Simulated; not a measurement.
System: BaNi$_{2}$P$_{4}$.

Space group I4/mmm; computed without spin polarisation. The cell comes from a database of computed structures, not from a measurement.

Input file:

```
crystal:
  lattice:
    - [-3.2656907027, 3.2656907027, 2.8824266793]
    - [3.2656907027, -3.2656907027, 2.8824266793]
    - [3.2656907027, 3.2656907027, -2.8824266793]
  atoms:
    - { symbol: Ba, position: [0.0, 0.0, 0.0] }
    - { symbol: Ni, position: [0.25, 0.75, 0.5] }
    - { symbol: Ni, position: [0.75, 0.25, 0.5] }
    - { symbol: P, position: [0.74285339, 0.5, 0.24285339] }
    - { symbol: P, position: [0.5, 0.74285339, 0.24285339] }
    - { symbol: P, position: [0.5, 0.25714661, 0.75714661] }
    - { symbol: P, position: [0.25714661, 0.5, 0.75714661] }
basis:
  ecutwfc: 420
  fft_grid_basis: typed
kpoints:
  mp_grid: { grid: [8, 8, 8] }
hamiltonian:
  xc: pbe
  pseudopotentials: { kind: paw }
scf:
  occupations: { method: gaussian, width: 0.05 }
output:
  forces: true
  stress: true
  eigenvalues: true
  bader: true
  write_density: true
  volumetric_format: npy
  elf: true
```

Command:

```sh
dft run input.yaml --threads 2 --pin off --max-ram 4096MiB --backend cpu --events-out ev --progress --plain --runs-dir out
```

The picture shows the conventional cell (a = 6.53 Å, b = 6.53 Å, c = 5.76 Å, α = 90.00°, β = 90.00°, γ = 90.00°).

The calculation used DFT PBE, scalar-relativistic, plane waves, PAW.

Predict the deformation density (crystal less neutral atoms): where will charge gather?

Ni–P (2.21 Å): Δρ is +0.1 e/Å³ at the midpoint, with a peak of 0.11 e/Å³ 1.0 Å from P: a build-up of bond charge. P–P (2.24 Å): Δρ is +0.17 e/Å³ at the midpoint, where it peaks: a build-up of bond charge. Ni–Ni (2.88 Å): Δρ is about zero at the midpoint. Ba–P (3.29 Å): Δρ is about zero at the midpoint, so little or no bond charge builds up halfway. Over the whole cell, outside the masked cores, the largest gain, 0.17 e/Å³, lies 1.1 Å from a phosphorus nucleus, and the largest loss lies at the edge of the masked core of P. The rearranged charge, half the integral of |Δρ|, is about 0.18 e an atom. Bader charges: Ba +1.32, Ni +0.01 and P −0.34 e.

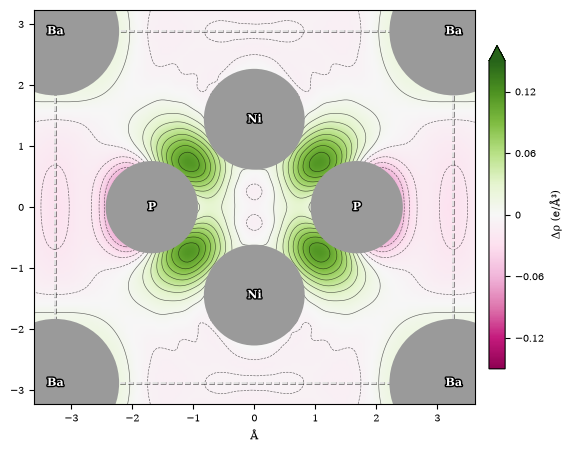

Computed deformation density: a map on the (100) plane of the conventional cell, with grey discs over the atomic cores.

Cores are masked to 1.0 Å (Ba), 0.8 Å (Ni) and 0.8 Å (P).

In a PAW calculation such maps are meaningful between the atoms, not at the nuclei.

Time and hardware: the run behind this (7 atoms in its input) took 96 s of wall time on 2 threads of Intel Xeon at 2.5 GHz (Skylake/Cascade Lake). The host was shared with other jobs. The program was a development build.
